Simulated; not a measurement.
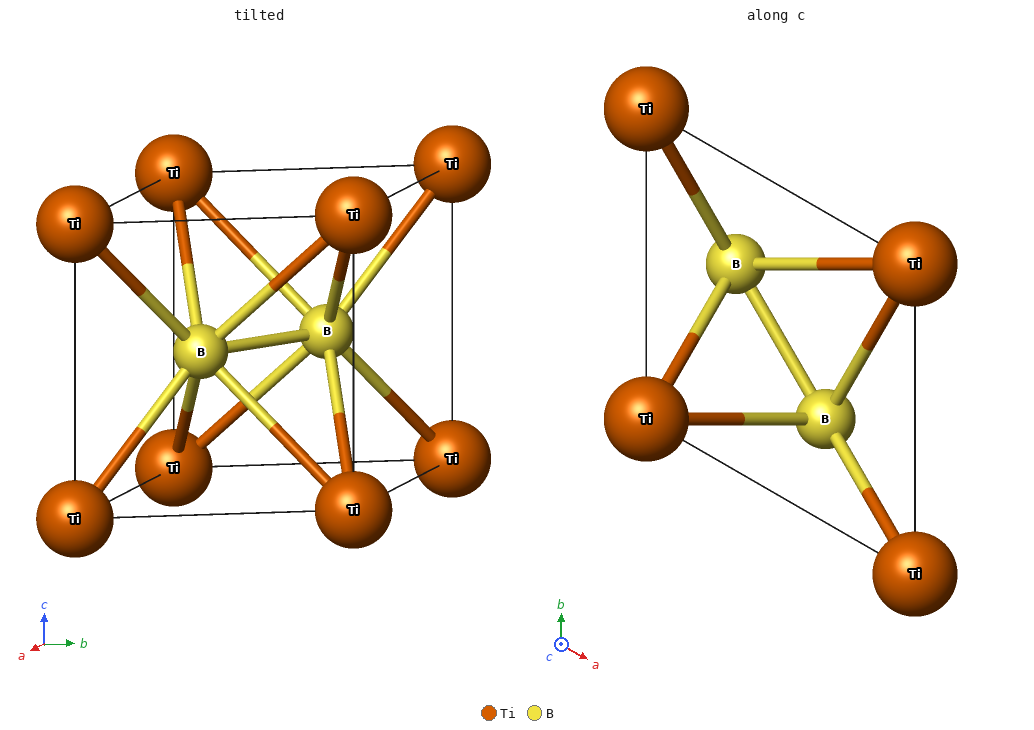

Ball-and-stick representation of a periodic structure, projected slightly off an axis and along the c axis. The wireframe shows the conventional unit cell. Cell: a = 3.03 Å, b = 3.03 Å, c = 3.22 Å, α = 90.00°, β = 90.00°, γ = 120.00°.

It goes back to a structure as deposited in the Crystallography Open Database. Earlier steps of the study may have refined or changed the cell and positions. It was the input of a calculation with the program.

Question: Describe the arrangement of the atoms.

Answer: The formula is TiB₂. Space group P6/mmm (No. 191), lattice primitive hexagonal. The prototype is AlB₂ type. Counting shared atoms by their share gives 1 Ti, 2 B, or 3 atoms. Ti is surrounded by twelve B at about 2.4 Å. B bonds to six Ti and three B (about 2.4 Å to Ti, 1.8 Å to B). Not all metal-metal contacts are counted. The bonds build a three-dimensional framework.

Run with DFT PBE, scalar-relativistic, plane waves, PAW and these settings: a kinetic-energy cutoff of 420 eV, an 18×18×14 grid in reciprocal space, Gaussian smearing of 0.1 eV, no spin polarisation.

Question: What does the calculation say: metal or gapped?

Answer: A metal: bands cross the Fermi level.

Question: What does a Bader analysis give?

Answer: Ti +1.45 e; B -0.72 e.

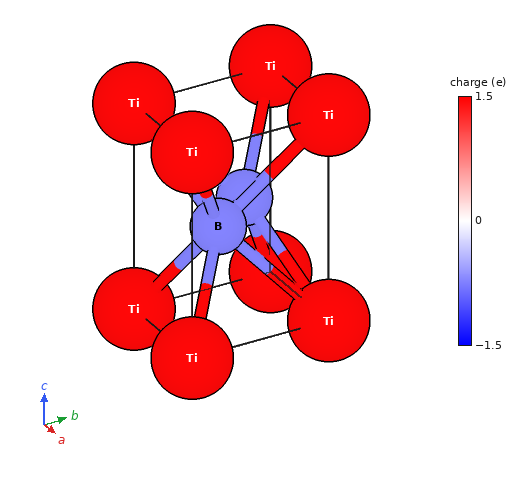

The atoms coloured by those charges. The run's cell of 3 atoms is drawn.

Question: Are forces and stress small enough to call this relaxed?

Answer: Yes. All forces vanish to within 0.01 eV/Å. The pressure is 0.0 GPa, close to zero.

Time and hardware: the PBE single point behind this (3 atoms in its input) needed 40 s of wall time on one thread of Intel Xeon at 2.7 GHz, with a peak memory of 0.43 GiB. Command: `dft run input.yaml --threads 1 --pin off --max-ram 2560MiB --backend cpu --events-out ev --progress --plain --runs-dir out`. The host was shared with other jobs. The program was a development build.
